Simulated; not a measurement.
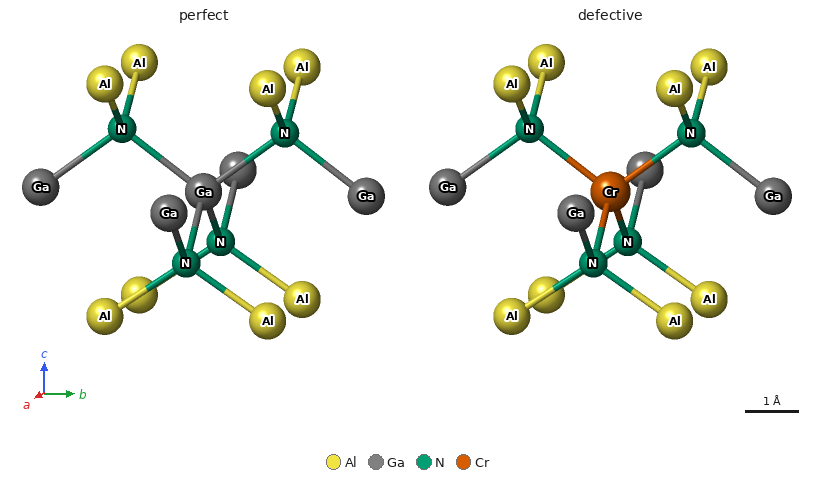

Left: perfect AlGaN2. Right: the same region with one point defect, after relaxing the atoms in a supercell of 8 sites. A ball-and-stick model of the atoms within 3.3 Å of one point, seen slightly off an axis.

All numbers below come from DFT PBE, scalar-relativistic, plane waves, PAW. Settings: plane-wave cutoff 420 eV; k-point mesh 3 × 3 × 3; occupations gaussian; smearing width 0.01 eV; collinear spin. The cell is small and the k-mesh coarse, so the numbers are rough. The axes drawn are those of the host's conventional cell.

**What kind of defect was made?**

A gallium atom is replaced by chromium.

The charge state of the cell is 0.

**How does the lattice respond?**

In the host the Ga atom has 4 N at 1.97 Å; the Cr atom ends with 4 N at 1.96 Å. Of the host's atoms, a nitrogen atom moves furthest from its site, by 0.01 Å. At a tolerance of 0.02 Å the relaxed supercell has space group P-42m.

Wall-clock times with 8 atoms in the input, where recorded: PBE single point, 0.58 s; PBE relaxation, 3.6 s. They ran on 4 threads of Intel Xeon 6975P-C (Granite Rapids). Each time covers all that its run computed. The machines were shared, so the times are rough. The program was a development build.
